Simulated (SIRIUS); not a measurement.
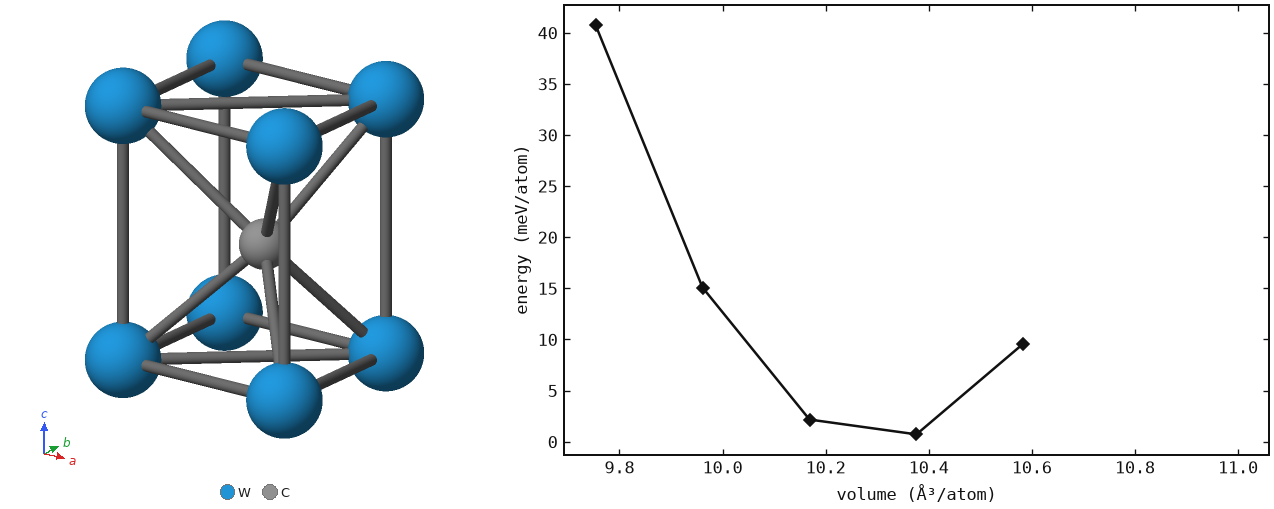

The plot gives the computed energy against volume for WC, space group P-6m2 (No. 187). The conventional cell is drawn beside the plot.

Cell as given: a = 2.906 Å, b = 2.907 Å, c = 2.837 Å, α = 90.00°, β = 90.00°, γ = 120.00°; 2 atoms.

Computed with SIRIUS 7.12.0: plane-wave DFT, no spin polarisation; energies at scaled volumes of the given cell, shape and fractions fixed, counted from the fit's minimum, third-order Birch-Murnaghan fit. Level: PBEsol.

- k mesh: 10×10×9
- occupations: Fermi–Dirac
- smearing width: 0.05 eV
- potentials: dojo sr pbesol 0.4.1 standard
- wave cutoff: 1127 eV
- density cutoff: 4507 eV

The points at volume 10.79 Å³/atom and 11.00 Å³/atom are left out of the plot. What values does the calculation give there?

```json
{"volume (Å³/atom)": "10.79", "energy (meV/atom)": "27.76"}
{"volume (Å³/atom)": "11.00", "energy (meV/atom)": "54.26"}
```

Note: the atomic fractions, and in a volume scan the shape, are frozen while scaling, which makes layered, chain and framework solids too stiff.

A run of the PBEsol equation of state behind this (2 atoms in its input) took 6.3 min (wall time) on one thread of Intel Xeon Platinum 8259CL (Skylake/Cascade Lake). The host was shared, so the time is rough.
